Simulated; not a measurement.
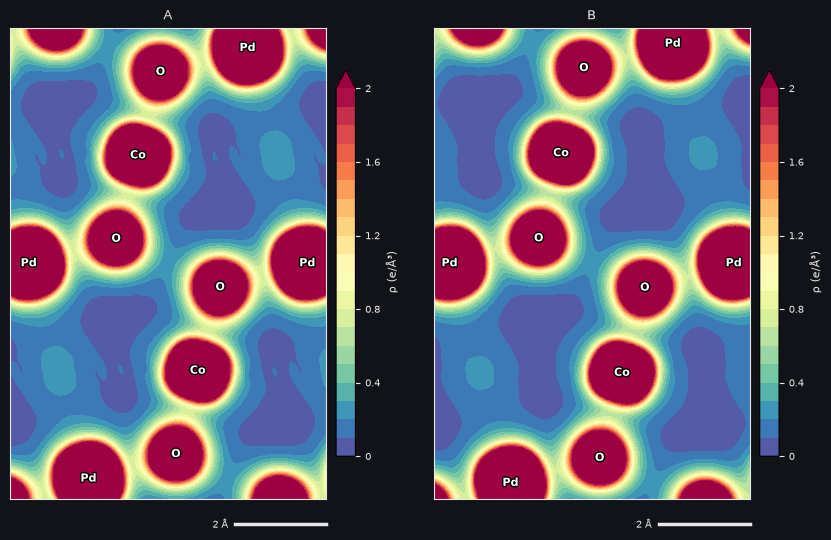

CoPdO₂. The valence electron density of two cells that differ in size, on the (101̄) plane of each (indices in the axes of the calculation cell), at one length scale and on one colour scale; one has 10.4 and the other 11.0 Å³ an atom.

The calculation used Kohn-Sham DFT of a periodic cell, PBE, built-in PAW.

The density is the valence pseudo-density of a PAW calculation; it isn't the true density close to the nuclei.

Which panel shows the smaller cell, and what does the compression change?

Answer. Panel A is the smaller cell, by 6 % in volume. From the larger cell to the smaller, the shortest Pd–O contact goes from 2.04 to 2.00 Å, and the density at its midpoint from 0.7 to 0.78 e/Å³; Co–O goes from 1.94 to 1.90 Å, and the density at its midpoint from 0.67 to 0.74 e/Å³; the pressure goes from −8 to 3.4 GPa.

Cost: two timed runs behind this (PBE single point; inputs of 4 atoms) needed 42 s of wall time each, on 2 threads of Intel Xeon at 2.5 GHz (Skylake/Cascade Lake). The hosts were shared with other jobs. The program was a development build.
